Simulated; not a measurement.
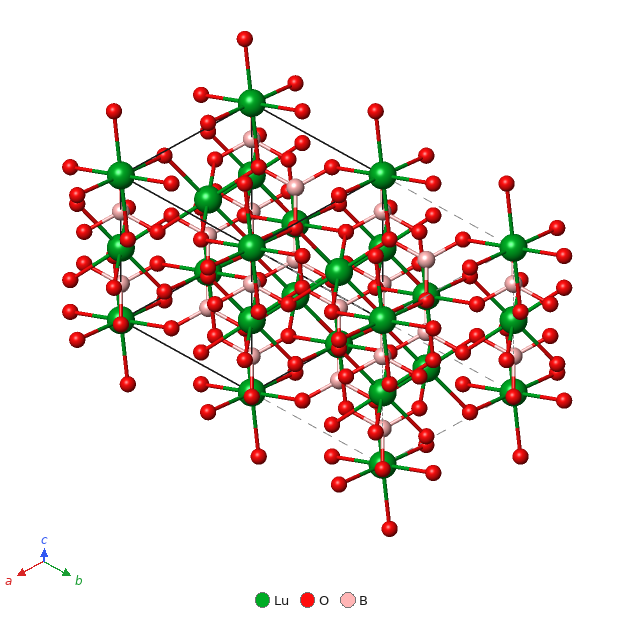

Crystal structure, ball-and-stick style, seen along [111]. The solid frame is a single conventional unit cell within a 1×2×1 block. Some atoms of the next cells are drawn as well.

Lattice: a = 4.952 Å, b = 4.952 Å, c = 16.366 Å, α = 90.00°, β = 90.00°, γ = 120.00°.

The composition is LuBO₃.

> To which lattice type does it belong?

Rhombohedral (trigonal R) lattice; the crystal system is trigonal.

> What is the coordination of Lu?

Each Lu has six O in an octahedral arrangement at about 2.3 Å.

> What is the coordination of B?

Each B has three O in a trigonal planar arrangement at about 1.4 Å.

> In how many dimensions do the bonds extend?

The bonds build a three-dimensional framework.

Starting structure: a structure as deposited in the Crystallography Open Database, scaled to 104.8 % of the listed volume. The final geometry of a relaxation with DFT, PAW plane waves, PBE is shown.

Cost: the run behind this (10 atoms in its input) took 60 s of wall time on 2 threads (processor not recorded). The command was `dft run input.yaml --threads 2 --pin off --max-ram 3584MiB --backend cpu --events-out ev --progress --plain --runs-dir out`. The program was a development build.
